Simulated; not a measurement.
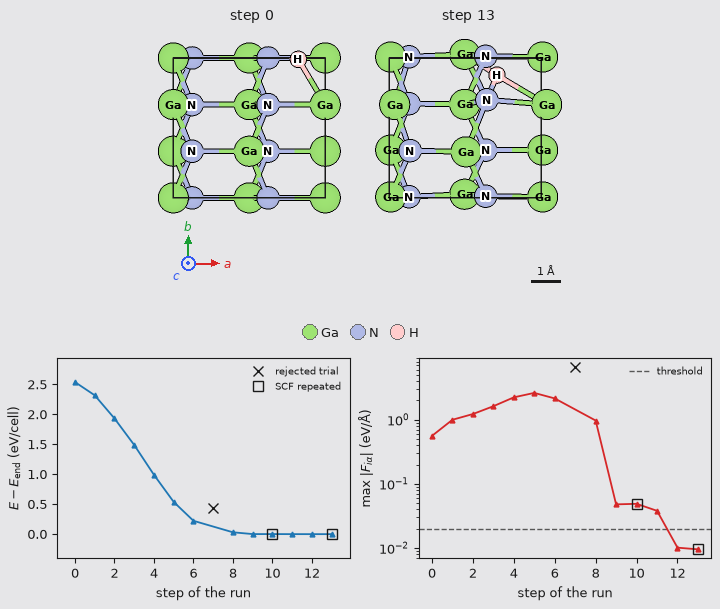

First and last geometry of a relaxation of a defect cell of composition Ga6HN6 (cell charge +1), with the history of the run. Style: ball-and-stick. Shown: the cell of the calculation, along the c axis.

Case: H interstitial, charge +1, atoms relaxed.

Level of theory: DFT PBE, scalar-relativistic, plane waves, PAW. (plane-wave cutoff 420 eV; k-point mesh 3 × 3 × 3; occupations gaussian; smearing width 0.02 eV; no spin polarisation; atoms relaxed in a fixed cell; force threshold 0.02 eV/Å; at most 60 steps)

### Read the history and describe the run.

It converged. The largest move is that of the H atom, 0.86 Å along [−1 −1 0]. By element the largest moves are H 0.86 Å, N 0.21 Å, Ga 0.19 Å. The cell doesn't change. Some distances before and after: H–N 2.072 → 1.043 Å, Ga–H 2.089 → 2.798 Å, Ga–H 2.471 → 2.061 Å, Ga–N 1.967 → 2.195 Å. New near contacts form, among them: H–N (2.07 → 1.04 Å). Among the angles between lasting bonds that change: N–Ga–N 109.8° → 100.0°, N–Ga–N 109.2° → 101.9°, Ga–N–Ga 109.2° → 103.8°. Over 10 accepted moves (13 points after the start) the energy falls by 2.540 eV per cell of the calculation. Largest force component: 0.56 eV/Å at the start, 0.0095 eV/Å at the end. The line search rejected the trial step at point 7 of the run, counted from 0. 2 steps only repeated the SCF at the same geometry. Cost: 86 s on 4 threads of Arm Neoverse V1, with other jobs on the host, peak memory 0.57 GiB.

Limits of the set-up: the periodic images lie only 5.2 Å apart, so the values are limited by the cell's size; the cell is charged, on a uniform background, and energies carry no finite-size correction.
